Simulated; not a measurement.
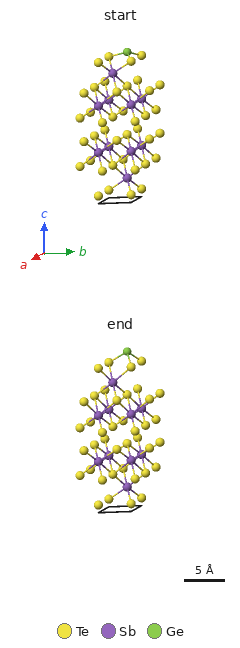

The structure of a slab of composition GeSb$_{4}$Te$_{6}$ (cut from the R-3m phase) before (top) and after (bottom) a constrained relaxation, at one scale.

The picture is a ball-and-stick view of the cell of the calculation, outlined in the plane, without the vacuum, seen slightly off an axis.

Case: Ge put at a hollow Te-Te-Te site. The slab is the (0 0 1) face of Sb2Te3 with Ge on it. 5 atoms are held fixed.

Computed with DFT PBE+D3(BJ), scalar-relativistic, plane waves, PAW. Set-up: plane-wave cutoff 420 eV; k-point mesh 9 × 9 × 1; occupations gaussian; smearing width 0.05 eV; collinear spin; dipole correction; atoms relaxed in a fixed cell; force threshold 0.03 eV/Å; at most 70 steps.

Summarise the run.

The atom that moves furthest is the Ge atom (1.22 Å along the normal (+c)). By element the largest moves are Ge 1.22 Å, Te 0.42 Å, Sb 0.07 Å. The cell doesn't change. Among the contacts that change: Ge–Te 2.582 → 2.920 Å, Sb–Te 2.996 → 3.277 Å, Sb–Te 3.153 → 3.234 Å, Sb–Te 3.156 → 3.095 Å. Bond angles that change, for instance: Te–Ge–Te 111.7° → 94.1°, Ge–Te–Ge 111.7° → 94.1°, Sb–Te–Ge 76.9° → 92.0°. Over 9 accepted moves (10 points after the start) the energy falls by 0.916 eV per cell of the calculation. The largest force component left free by the constraints goes from 1.7 to 0.0038 eV/Å. 1 step only repeated the SCF at the same geometry. The program noted that the starting moments weren't kept. Cost: 17 min on 4 threads of Arm Neoverse V1 (shared host), peak memory 2.3 GiB.

Limits of the set-up: the periodic images lie only 4.3 Å apart, so the values are limited by the cell's size.
